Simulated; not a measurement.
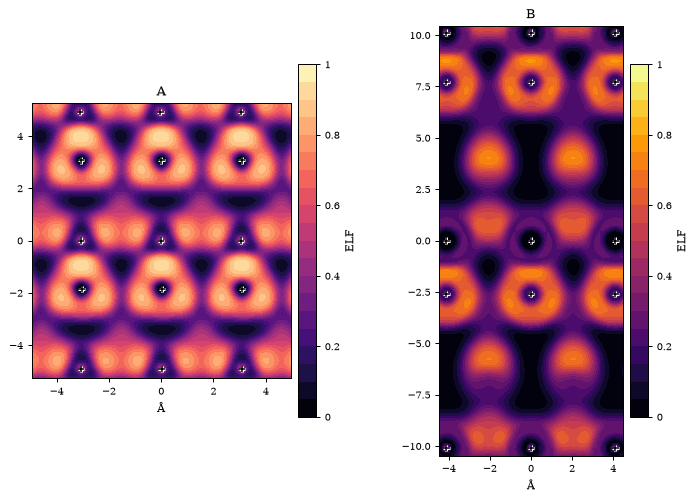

The electron localisation function of 2 systems, each on a plane through atoms (crosses mark nuclei in the plane).

Method: DFT LDA, scalar-relativistic, plane waves, PAW.

System 1: SiC, the (010) plane of the conventional cell. Space group P1; a cell that goes back to a database of computed crystals (as listed there, or changed since), not necessarily the ambient phase; not relaxed (largest force 0.5 eV/Å).

```
Si C
1.0
    -1.52432   -2.66042   -0.00624
     3.08746   -0.02241   -0.00635
    -0.02078    0.03557    9.83033
Si C
4 4
Direct
  0.67045 0.33222 0.93817
  0.33225 0.66913 0.43859
  0.99735 0.00102 0.68745
  0.99757 0.00525 0.18863
  0.66523 0.33483 0.74994
  0.33444 0.66420 0.25022
  0.99937 0.99552 0.49987
  0.00334 0.99782 0.99914
```

System 2: InGaAs2, the (100) plane of the conventional cell. Space group R3m; a cell that goes back to a database of computed crystals (as listed there, or changed since), not necessarily the ambient phase.

### Match each panel to its system.

Panel A is system 1, SiC: the plane holds Si and C. Si–C (1.84 Å): the ELF peaks at about 0.95 between the atoms: localised, covalent bonding. Panel B is system 2, InGaAs2: the plane holds In, Ga and As. Ga–As (2.42 Å): the ELF peaks at about 0.75 between the atoms.

Wall times: LDA single point (8 atoms), 7 s on 2 threads of Intel Xeon 6975P-C (Granite Rapids); LDA cell relaxation (4 atoms), 4.6 min on 2 threads of Arm Neoverse V1. Launch command of the longer: `dft run input.yaml --threads 2 --pin off --max-ram 6144MiB --backend cpu --events-out ev --progress --plain --runs-dir out`. This isn't a like-for-like benchmark. The hosts were shared, so the times are rough. The program was a development build.
